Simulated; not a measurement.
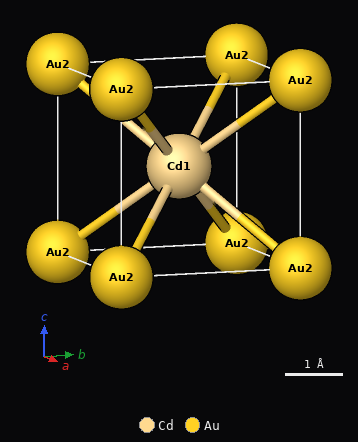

*The structure as given in the input (ball-and-stick view of the cell of the calculation, seen slightly off an axis; atoms are numbered from 1 in the order of the input).*

**CdAu: geometry relaxation**

CdAu (2 atoms in the cell), computed with DFT PBE, scalar-relativistic, plane waves, PAW, no spin polarisation.

The structure derives from an entry of the Crystallography Open Database. It belongs to a series of runs on one base structure; here: structure reported for this formula (Pm-3m, No. 221). Figures and captions count atoms from 1; the log counts them from 0 in places.

## The input
```yaml
crystal:
  lattice:
    - [3.34, 0.0, 0.0]
    - [0.0, 3.34, 0.0]
    - [0.0, 0.0, 3.34]
  atoms:
    - { symbol: Cd, position: [0.5, 0.5, 0.5] }
    - { symbol: Au, position: [0.0, 0.0, 0.0] }
basis:
  ecutwfc: 420
kpoints:
  mp_grid: { grid: [6, 6, 6] }
hamiltonian:
  xc: pbe
scf:
  occupations: { method: gaussian, width: 0.1 }
  lower_state_search: "off"
output:
  forces: true
  stress: true
  eigenvalues: true
relax:
  adjacent_minimum: "off"
  f_tol: 0.04
  max_steps: 70
  cell: { stress_tol: 0.4 }
```

Command:
```bash
dft run input.yaml --threads 1 --pin off --max-ram 2560MiB --backend cpu --events-out ev --progress --plain --runs-dir out
```

## The program's output
```
Engine: dft, aarch64-unknown-linux-gnu
Pseudopotentials: kind: paw
Pseudopotential: Cd, paw, valence charge 20, recommended cutoff 420 eV (normal), Cd.paw
Pseudopotential: Au, paw, valence charge 19, recommended cutoff 420 eV (normal), Au.paw
Functional definition: PBE
  parameter kappa = 0.804
  parameter beta = 0.06672455060314922
  exchange = pbe_x(kappa = kappa, mu = beta*pi^2/3)
  correlation = pbe_c(beta = beta)
Crystal: 2 atoms, lattice volume = 37.260 Å³
Basis set: ecut = 420 eV, 739 PW (Γ), exchange–correlation on 48×48×48 points (8 copies of the dense FFT grid, shifted against one another)
Bands: 24, of which v1, the nominal top of the filled ones, is band 20 counted from 1 (19 counted from 0)
Symmetry: 48 space group operations
Space group: Pm-3m (ITA 221), of the structure as read, at distance tolerance 3.3e-5 Å
k-points: 20 of 216
Non-local potential: Cd, projectors of the file, l = 0: 3, l = 1: 2, l = 2: 2, l = 3: 1
Non-local potential: Au, projectors of the file, l = 0: 3, l = 1: 2, l = 2: 2, l = 3: 1
PAW form: soft (Blöchl's): semilocal exchange-correlation on the pseudo side does not see the compensation charge
PAW one-centre angular grid: Cd, 590 points (default); XC on 64 Gauss nodes
PAW one-centre angular grid: Au, 590 points (default); XC on 64 Gauss nodes
Initial density: superposition of atomic densities (neutral atoms: chi_scale 0, normalization atom), corrected by the library's trained network
Initial wavefunctions: pseudopotential atomic-orbital guess
Functional: x = pbe(κ = 0.804, μ = 0.2195149727645171), c = pbe(β = 0.06672455060314922)
SCF iter   1: F=—  HF=-21404.076100 eV  |F-HF|=—  |Δ(HF+E_count)|=         —  Δρ=1.85e-3  dr2=1.23e-3  ethr=1.77e-3  ⟨swp⟩=5.7  Hψ=1898  notcnv=0
preconditioner: auto → Resta (q_TF=auto, 2.749 Å⁻¹)  ε∞=6.2  [insulator: Δε(μ)=0.168 eV  Ē_g=12.835 eV  σ=0.100 eV  W_gap=0.52  n_scr=18 (ndim 8)  ℏωp=29.2 eV  f_vac=0.000  D(μ)=1.30/eV (n_scr^D=6)  ε∞_Penn≈6.2]
SCF iter   2: F=—  HF=-21404.076754 eV  |F-HF|=—  |Δ(HF+E_count)|=   6.54e-4  Δρ=9.77e-4  dr2=2.83e-4  ethr=3.15e-6  ⟨swp⟩=2.4  Hψ=903  notcnv=0
SCF iter   3: F=—  HF=-21404.076786 eV  |F-HF|=—  |Δ(HF+E_count)|=   3.19e-5  Δρ=3.10e-4  dr2=2.70e-5  ethr=7.27e-7  ⟨swp⟩=2.1  Hψ=663  notcnv=0
SCF iter   4: F=—  HF=-21404.076802 eV  |F-HF|=—  |Δ(HF+E_count)|=   1.65e-5  Δρ=4.62e-5  dr2=6.48e-7  ethr=6.92e-8  ⟨swp⟩=2.9  Hψ=770  notcnv=0
iter 5 did not close the SCF: its close was put off for the readings that it lacked (scf_convergence_deferred on its scf_iter line)
SCF iter   5: F=-21404.076803 eV  HF=-21404.076803 eV  |F-HF|=4.20e-8  |Δ(HF+E_count)|=   1.81e-7  Δρ=1.83e-5  dr2=8.02e-8  ethr=1.66e-9  ⟨swp⟩=2.1  Hψ=706  notcnv=0
SCF iter   6: F=-21404.076803 eV  HF=-21404.076803 eV  |F-HF|=1.04e-9  |Δ(HF+E_count)|=   3.34e-9  Δρ=3.89e-6  dr2=3.03e-9  ethr=2.06e-10  ⟨swp⟩=3.4  Hψ=1843  notcnv=0
SCF 1 converged in 6 iterations: F = -21404.076803 eV  dr2 = 3.03e-9
  greatest PAW one-centre occupation: 1.000 electrons in one spin orbital (limit 2), on the Au atom at site 1 (counted from 0), in its partial waves of l = 0
relax step   1: F+E_penalty+E_count = -21404.07680257 eV  Δ(F+E_penalty+E_count) = +0.000e0 eV  max|allowed force component| = 4.523e-29 eV/Å  Δτ_max = 0.0000 Å  P = +4.623 GPa  Ω = 37.260 Å³  (6 SCF iters, dr2 threshold 1.00e-7 eV, accepted)
Crystal: 2 atoms, lattice volume = 41.104 Å³
Basis set: ecut = 420 eV, 799 PW (Γ), exchange–correlation on 48×48×48 points (8 copies of the dense FFT grid, shifted against one another)
Initial density: handed on by an earlier stage of this run
Initial wavefunctions: those handed on with the density
iter 1 solved again at ethr=2.40e-4 eV; its pass at ethr=3.10e-3 eV (dr2=9.37e-2 eV) is discarded
SCF iter   1: F=—  HF=-21404.094019 eV  |F-HF|=—  |Δ(HF+E_count)|=         —  Δρ=1.10e-2  dr2=9.57e-2  ethr=2.40e-4  ⟨swp⟩=1.0  Hψ=2497  notcnv=0
preconditioner: auto → Kerker (q_TF=auto, 2.705 Å⁻¹)  [metal: Δε(μ)=0.064 eV  Ē_g=12.103 eV  σ=0.100 eV  W_gap=0.32  n_scr=18 (ndim 8)  ℏωp=27.8 eV  f_vac=0.000  D(μ)=1.41/eV (n_scr^D=6)]
SCF iter   2: F=—  HF=-21404.072438 eV  |F-HF|=—  |Δ(HF+E_count)|=   2.16e-2  Δρ=5.14e-3  dr2=2.08e-2  ethr=2.40e-4  ⟨swp⟩=1.8  Hψ=574  notcnv=0
SCF iter   3: F=—  HF=-21404.066926 eV  |F-HF|=—  |Δ(HF+E_count)|=   5.51e-3  Δρ=1.90e-3  dr2=1.61e-3  ethr=5.32e-5  ⟨swp⟩=1.2  Hψ=643  notcnv=0
SCF iter   4: F=—  HF=-21404.066552 eV  |F-HF|=—  |Δ(HF+E_count)|=   3.74e-4  Δρ=3.92e-4  dr2=7.05e-5  ethr=4.13e-6  ⟨swp⟩=2.1  Hψ=818  notcnv=0
SCF iter   5: F=—  HF=-21404.066545 eV  |F-HF|=—  |Δ(HF+E_count)|=   7.23e-6  Δρ=1.50e-4  dr2=9.12e-6  ethr=1.81e-7  ⟨swp⟩=2.4  Hψ=792  notcnv=0
SCF iter   6: F=—  HF=-21404.066544 eV  |F-HF|=—  |Δ(HF+E_count)|=   1.40e-6  Δρ=4.27e-5  dr2=5.18e-7  ethr=2.34e-8  ⟨swp⟩=2.2  Hψ=736  notcnv=0
SCF iter   7: F=-21404.066544 eV  HF=-21404.066544 eV  |F-HF|=1.39e-8  |Δ(HF+E_count)|=   1.93e-7  Δρ=8.65e-6  dr2=2.20e-8  ethr=5.13e-10  ⟨swp⟩=6.2  Hψ=1857  notcnv=0
SCF 2 converged in 7 iterations: F = -21404.066544 eV  dr2 = 2.20e-8
relax step   2: F+E_penalty+E_count = -21404.06654388 eV  Δ(F+E_penalty+E_count) = +1.026e-2 eV  max|allowed force component| = 1.578e-30 eV/Å  Δτ_max = 0.0000 Å  P = -4.364 GPa  Ω = 41.104 Å³  energy of the carried Pulay correction = -1.575e-3 eV  (7 SCF iters, dr2 threshold 2.00e-7 eV, rejected (line search))
Crystal: 2 atoms, lattice volume = 39.143 Å³
Basis set: ecut = 420 eV, 751 PW (Γ), exchange–correlation on 48×48×48 points (8 copies of the dense FFT grid, shifted against one another)
iter 1 solved again at ethr=5.72e-5 eV; its pass at ethr=3.10e-3 eV (dr2=2.23e-2 eV) is discarded
SCF iter   1: F=—  HF=-21404.104842 eV  |F-HF|=—  |Δ(HF+E_count)|=         —  Δρ=5.55e-3  dr2=2.24e-2  ethr=5.72e-5  ⟨swp⟩=1.0  Hψ=2603  notcnv=0
preconditioner: auto → Resta (q_TF=auto, 2.727 Å⁻¹)  ε∞=6.2  [insulator: Δε(μ)=0.210 eV  Ē_g=12.430 eV  σ=0.100 eV  W_gap=0.54  n_scr=18 (ndim 8)  ℏωp=28.5 eV  f_vac=0.000  D(μ)=1.26/eV (n_scr^D=6)  ε∞_Penn≈6.2]
SCF iter   2: F=—  HF=-21404.099155 eV  |F-HF|=—  |Δ(HF+E_count)|=   5.69e-3  Δρ=2.04e-3  dr2=2.05e-3  ethr=5.72e-5  ⟨swp⟩=2.0  Hψ=572  notcnv=0
SCF iter   3: F=—  HF=-21404.098575 eV  |F-HF|=—  |Δ(HF+E_count)|=   5.80e-4  Δρ=9.05e-4  dr2=2.82e-4  ethr=5.26e-6  ⟨swp⟩=1.8  Hψ=542  notcnv=0
SCF iter   4: F=—  HF=-21404.098498 eV  |F-HF|=—  |Δ(HF+E_count)|=   7.73e-5  Δρ=1.50e-4  dr2=5.22e-6  ethr=7.22e-7  ⟨swp⟩=2.1  Hψ=851  notcnv=0
SCF iter   5: F=—  HF=-21404.098525 eV  |F-HF|=—  |Δ(HF+E_count)|=   2.78e-5  Δρ=4.31e-5  dr2=5.79e-7  ethr=1.34e-8  ⟨swp⟩=2.2  Hψ=849  notcnv=0
SCF iter   6: F=—  HF=-21404.098559 eV  |F-HF|=—  |Δ(HF+E_count)|=   3.36e-5  Δρ=1.27e-5  dr2=6.35e-8  ethr=1.48e-9  ⟨swp⟩=2.3  Hψ=775  notcnv=0
SCF iter   7: F=—  HF=-21404.098559 eV  |F-HF|=—  |Δ(HF+E_count)|=   1.65e-9  Δρ=2.53e-6  dr2=2.71e-9  ethr=1.63e-10  ⟨swp⟩=2.0  Hψ=600  notcnv=0
SCF iter   8: F=-21404.098559 eV  HF=-21404.098559 eV  |F-HF|=7.28e-12  |Δ(HF+E_count)|=  8.73e-11  Δρ=3.37e-7  dr2=2.71e-11  ethr=3.28e-12  ⟨swp⟩=4.0  Hψ=1438  notcnv=0
SCF 3 converged in 8 iterations: F = -21404.098559 eV  dr2 = 2.71e-11
relax step   3: F+E_penalty+E_count = -21404.09855890 eV  Δ(F+E_penalty+E_count) = -2.176e-2 eV  max|allowed force component| = 1.683e-29 eV/Å  Δτ_max = 0.0000 Å  P = -0.517 GPa  Ω = 39.143 Å³  energy of the carried Pulay correction = -7.915e-4 eV  (8 SCF iters, accepted)
Crystal: 2 atoms, lattice volume = 38.930 Å³
iter 1 solved again at ethr=5.97e-7 eV; its pass at ethr=3.10e-3 eV (dr2=2.33e-4 eV) is discarded
SCF iter   1: F=—  HF=-21404.099052 eV  |F-HF|=—  |Δ(HF+E_count)|=         —  Δρ=6.15e-4  dr2=2.74e-4  ethr=5.97e-7  ⟨swp⟩=2.1  Hψ=2318  notcnv=0
preconditioner: auto → Resta (q_TF=auto, 2.729 Å⁻¹)  ε∞=6.2  [insulator: Δε(μ)=0.218 eV  Ē_g=12.479 eV  σ=0.100 eV  W_gap=0.54  n_scr=18 (ndim 8)  ℏωp=28.5 eV  f_vac=0.000  D(μ)=1.26/eV (n_scr^D=6)  ε∞_Penn≈6.2]
SCF iter   2: F=—  HF=-21404.098991 eV  |F-HF|=—  |Δ(HF+E_count)|=   6.03e-5  Δρ=2.32e-4  dr2=2.60e-5  ethr=5.97e-7  ⟨swp⟩=2.0  Hψ=588  notcnv=0
SCF iter   3: F=—  HF=-21404.099002 eV  |F-HF|=—  |Δ(HF+E_count)|=   1.11e-5  Δρ=9.86e-5  dr2=3.53e-6  ethr=6.66e-8  ⟨swp⟩=1.8  Hψ=516  notcnv=0
SCF iter   4: F=-21404.099001 eV  HF=-21404.099001 eV  |F-HF|=5.72e-8  |Δ(HF+E_count)|=   9.36e-7  Δρ=2.17e-5  dr2=1.11e-7  ethr=5.13e-10  ⟨swp⟩=3.4  Hψ=1966  notcnv=0
SCF 4 converged in 4 iterations: F = -21404.099001 eV  dr2 = 1.11e-7
relax step   4: F+E_penalty+E_count = -21404.09900139 eV  Δ(F+E_penalty+E_count) = -4.425e-4 eV  max|allowed force component| = 1.643e-30 eV/Å  Δτ_max = 0.0000 Å  P = -0.014 GPa  Ω = 38.930 Å³  energy of the carried Pulay correction = -7.038e-4 eV  (4 SCF iters, dr2 threshold 2.00e-7 eV, accepted)
Initial wavefunctions: pseudopotential atomic-orbital guess (no wavefunctions were taken with the density)
iter 1 solved again at ethr=5.06e-9 eV; its pass at ethr=3.10e-3 eV (dr2=1.97e-6 eV) is discarded
SCF iter   1: F=—  HF=-21404.099587 eV  |F-HF|=—  |Δ(HF+E_count)|=         —  Δρ=1.71e-4  dr2=1.26e-6  ethr=5.06e-9  ⟨swp⟩=3.8  Hψ=3250  notcnv=0
preconditioner: auto → Resta (q_TF=auto, 2.729 Å⁻¹)  ε∞=6.2  [insulator: Δε(μ)=0.218 eV  Ē_g=12.480 eV  σ=0.100 eV  W_gap=0.54  n_scr=18 (ndim 8)  ℏωp=28.5 eV  f_vac=0.000  D(μ)=1.26/eV (n_scr^D=6)  ε∞_Penn≈6.2]
SCF iter   2: F=—  HF=-21404.099626 eV  |F-HF|=—  |Δ(HF+E_count)|=   3.96e-5  Δρ=8.31e-5  dr2=2.78e-7  ethr=3.23e-9  ⟨swp⟩=2.0  Hψ=702  notcnv=0
SCF iter   3: F=—  HF=-21404.099632 eV  |F-HF|=—  |Δ(HF+E_count)|=   6.12e-6  Δρ=1.95e-5  dr2=2.28e-8  ethr=7.13e-10  ⟨swp⟩=2.1  Hψ=840  notcnv=0
SCF iter   4: F=-21404.099633 eV  HF=-21404.099633 eV  |F-HF|=2.29e-10  |Δ(HF+E_count)|=   2.85e-7  Δρ=1.43e-6  dr2=8.64e-10  ethr=3.28e-12  ⟨swp⟩=3.1  Hψ=1940  notcnv=0
SCF 5 converged in 4 iterations: F = -21404.099633 eV  dr2 = 8.64e-10
relax step   5: F+E_penalty+E_count = -21404.09963255 eV  Δ(F+E_penalty+E_count) = -6.312e-4 eV  max|allowed force component| = 5.785e-30 eV/Å  Δτ_max = 0.0000 Å  P = -0.024 GPa  Ω = 38.930 Å³  stress off target by 2.43e-2 GPa  SCF on the basis re-selected at this cell (its energy is not comparable with the rows above)  (4 SCF iters)
```

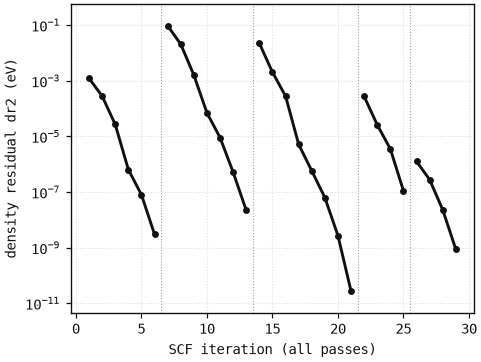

*Convergence of the self-consistent field: density residual dr2 against the SCF iteration. The dotted lines part the SCF passes of the relaxation: geometry steps, rejected trials and re-solves on a re-selected basis.*

The 5 passes take 4 to 8 iterations each, 29 in all.

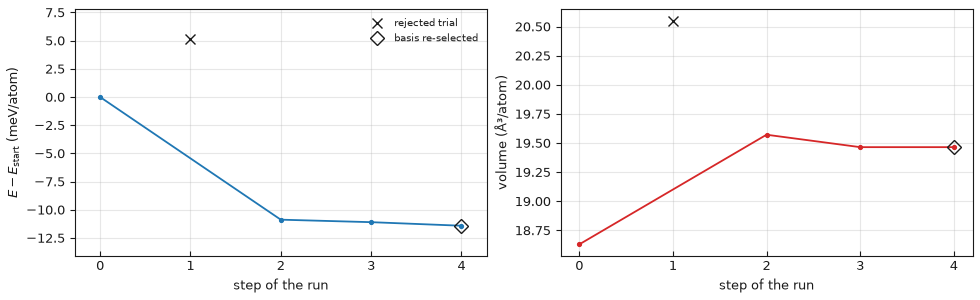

*Progress of the relaxation, step by step (the first geometry is step 0 here and step 1 in the log).*

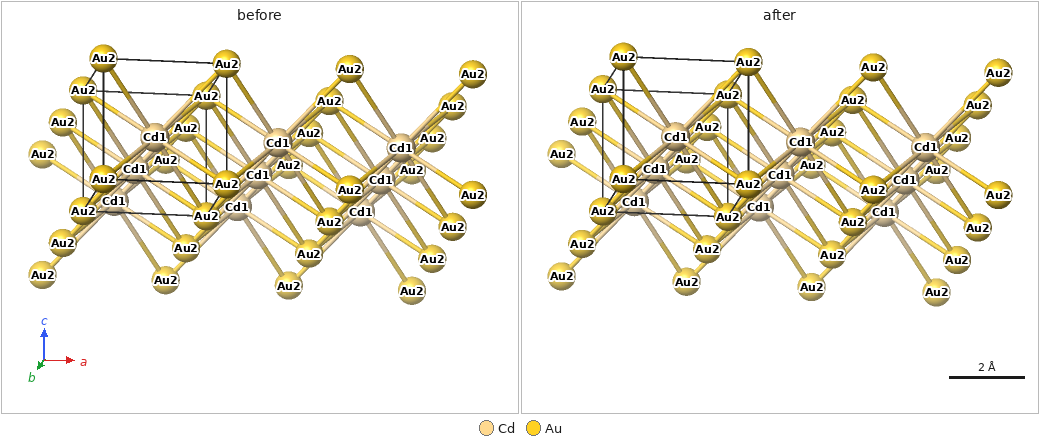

*Before (left) and after (right) the relaxation, at one scale (ball-and-stick view of the cell of the calculation, repeated 3 × 3 × 1, seen at an oblique angle).*

The atoms keep their places relative to the cell (all moves are under 0.005 Å). Cell: a = b = c 3.340 → 3.389 Å (+1.5 %). Volume +4.5 %. Among the contacts that change: Cd1–Au2 2.893 → 2.935 Å. The space group stays Pm-3m (No. 221). The energy falls by 11.1 meV per atom in 3 geometry steps. All forces vanish by symmetry, so only the cell relaxes. The pressure goes from 4.62 to −0.02 GPa. The line search rejected the trial step at point 1 (counted from 0) and went back. A last SCF at the same geometry on a re-selected plane-wave basis shifts the energy by −0.3 meV per atom. (Atoms are counted from 1 in the order of the input.)

```
basis re-selected at this cell: Δ(F+E_penalty+E_count) = -6.312e-4 eV, ΔP = -0.010 GPa vs the last step (what re-selecting the basis moved, of the pressure what is left beyond the Pulay correction that the steps carried, after the strain that the cell walked since its last selection, with what the two solves' SCF thresholds leave and, on support functions, any second-order correction that the steps lacked; it is no measure of the basis error at this ecutwfc). This SCF's stress stands 2.43e-2 GPa from its target on what of the cell is left free (relax.cell.stress_tol is 4.00e-1 GPa) and its largest allowed force component is 5.78e-30 eV/Å (relax.f_tol is 4.00e-2 eV/Å): within both
SCF converged after 4 iterations
Free energy (F): -21404.099633 eV
Harris-Foulkes:  -21404.099633 eV  (|F-HF|=2.29e-10)
Internal energy: -21404.093347 eV  (E = F + TS)
E sigma→0 (E₀):  -21404.096490 eV
Entropy (-TS):   -0.006285 eV (-3.143 meV/atom)
Fermi energy:    17.117438 eV
--- Per-component energies (eV) ---
  E_band       = -619.457626
  E_kinetic    = 1109.229037
  E_local      = -4650.383325  (includes V_loc(G=0)·N_el)
  E_nonlocal   = 106.165394
  E_hartree    = 2106.753024
  E_xc         = -405.151310
  E_vxc        = -497.406138  (∫ρ·V_xc dr)
  E_paw        = -13789.085269  (= ΣΔE_a)
  E_vpaw       = -900.571067  (= ΣTr[D̂ρ^β])
  E_aug_tail   = 0.001443  (compensation charges beyond the density's cutoff)
  E_ewald      = -5881.622343
  E_smearing   = -0.006285  (= −TS)
  E_closure    = -0.000000  (closes the sum)
  Σ components = -21404.099633   (vs F -21404.099633, Δ=0.00e0)
--- Forces (eV/Å), atoms counted from 1 ---
  atom   1  Cd    -0.00000000     0.00000000    -0.00000000
  atom   2  Au     0.00000000    -0.00000000     0.00000000
  max |Σ_I F_I| component: 8.02e-30 eV/Å
--- Stress (GPa, compression-positive) ---
       -0.024285       0.000000      -0.000000
        0.000000      -0.024285      -0.000000
        0.000000      -0.000000      -0.024285
  P = ⅓ Tr σ = -0.0243 GPa (-0.243 kbar)
--- Band table (eV; the first three rows and the last of 20) ---
  k-point 0: bands = ["-88.6356", "-85.6909", "-46.7456", "-46.7456", "-46.7456", "-40.0685", "-40.0685", "-40.0685", "7.8219", "7.8219", "7.8659", "8.4592", "8.4592", "8.4592", "12.3068", "12.3068", "13.5133", "13.5133", "13.5133", "21.8047", "21.8047", "21.8047", "24.6591", "28.5100"]
  k-point 1: bands = ["-88.6355", "-85.6908", "-46.7472", "-46.7455", "-46.7455", "-40.0723", "-40.0683", "-40.0683", "7.8757", "7.9403", "8.3065", "8.4322", "8.4322", "8.4889", "12.2484", "12.4175", "13.2707", "13.2707", "13.4679", "19.2029", "22.6008", "22.6008", "25.9394", "28.3838"]
  k-point 2: bands = ["-88.6354", "-85.6907", "-46.7502", "-46.7452", "-46.7452", "-40.0799", "-40.0679", "-40.0679", "7.9883", "8.1774", "8.3793", "8.3793", "8.5499", "9.5304", "12.1256", "12.5997", "12.8478", "12.8478", "13.3758", "16.0194", "24.6599", "24.6599", "26.5365", "28.0978"]
  k-point 19: bands = ["-88.6348", "-85.6902", "-46.7508", "-46.7508", "-46.7508", "-40.0813", "-40.0813", "-40.0813", "8.0403", "8.0403", "8.0403", "8.8307", "8.8307", "11.6371", "11.6371", "11.6371", "13.9265", "13.9265", "18.8168", "19.1386", "20.9260", "20.9260", "20.9260", "22.2072"]
--- Relaxed structure (4 steps of the walk, 3 accepted, 1 SCFs on fresh bases) ---
  F+E_penalty+E_count = -21404.09963255 eV   max|allowed force component| = 5.785e-30 eV/Å   (the final SCF, on the basis selected at the relaxed cell)
  cell:  # Å, volume = 38.9296 Å³
    - [3.3891708855106124, -2.728400754548584e-34, 1.6049416203226962e-35]
    - [-5.296307347064899e-34, 3.3891708855106124, -1.2839532962581572e-34]
    - [5.296307347064899e-34, -1.2839532962581572e-34, 3.3891708855106124]
  atoms:
    - { symbol: Cd, position: [0.5, 0.5, 0.5] }
    - { symbol: Au, position: [-1.7481268267525163e-47, -1.3110951200643874e-47, -1.3110951200643874e-47] }
```

## Trajectory as extended XYZ (Å, eV, eV/Å), 5 frames, from step=1 to step=5
```
2
Lattice="3.3400 0.0000 0.0000 0.0000 3.3400 0.0000 0.0000 0.0000 3.3400" Properties=species:S:1:pos:R:3:forces:R:3 step=1 energy=-21404.07680 pressure_GPa=4.62
Cd    1.6700    1.6700    1.6700    0.0000   0.0000   0.0000
Au    0.0000    0.0000    0.0000    0.0000   0.0000   0.0000
2
Lattice="3.4511 0.0000 0.0000 0.0000 3.4511 0.0000 0.0000 0.0000 3.4511" Properties=species:S:1:pos:R:3:forces:R:3 step=2 energy=-21404.06654 pressure_GPa=-4.36 accepted=F
Cd    1.7256    1.7256    1.7256    0.0000   0.0000   0.0000
Au    0.0000    0.0000    0.0000    0.0000   0.0000   0.0000
2
Lattice="3.3954 0.0000 0.0000 0.0000 3.3954 0.0000 0.0000 0.0000 3.3954" Properties=species:S:1:pos:R:3:forces:R:3 step=3 energy=-21404.09856 pressure_GPa=-0.52
Cd    1.6977    1.6977    1.6977    0.0000   0.0000   0.0000
Au    0.0000    0.0000    0.0000    0.0000   0.0000   0.0000
2
Lattice="3.3892 0.0000 0.0000 0.0000 3.3892 0.0000 0.0000 0.0000 3.3892" Properties=species:S:1:pos:R:3:forces:R:3 step=4 energy=-21404.09900 pressure_GPa=-0.01
Cd    1.6946    1.6946    1.6946    0.0000   0.0000   0.0000
Au    0.0000    0.0000    0.0000    0.0000   0.0000   0.0000
2
Lattice="3.3892 0.0000 0.0000 0.0000 3.3892 0.0000 0.0000 0.0000 3.3892" Properties=species:S:1:pos:R:3:forces:R:3 step=5 energy=-21404.09963 pressure_GPa=-0.02
Cd    1.6946    1.6946    1.6946    0.0000   0.0000   0.0000
Au    0.0000    0.0000    0.0000    0.0000   0.0000   0.0000
```

## Summary

| quantity | value |
| --- | --- |
| outcome | converged |
| space group (tolerance 0.01 Å) | Pm-3m (221) |
| electrons treated | 39 |
| free energy | −21404.0996 eV |
| Fermi energy | 17.117 eV |
| gap on the k-point mesh | none (metallic) |
| pressure | −0.02 GPa |
| final volume | 38.93 Å³ |
| largest force (length of the vector) at the end | under 0.001 eV/Å |
| final cell | a = 3.389 Å, b = 3.389 Å, c = 3.389 Å, α = 90.00°, β = 90.00°, γ = 90.00° |
| hardware | 1 thread of Arm Neoverse V1, 112 GiB of memory available, shared host |
| wall time | 6.4 s |
| peak memory | 0.3 GiB |

Spin–orbit coupling is left out, which matters for Au.
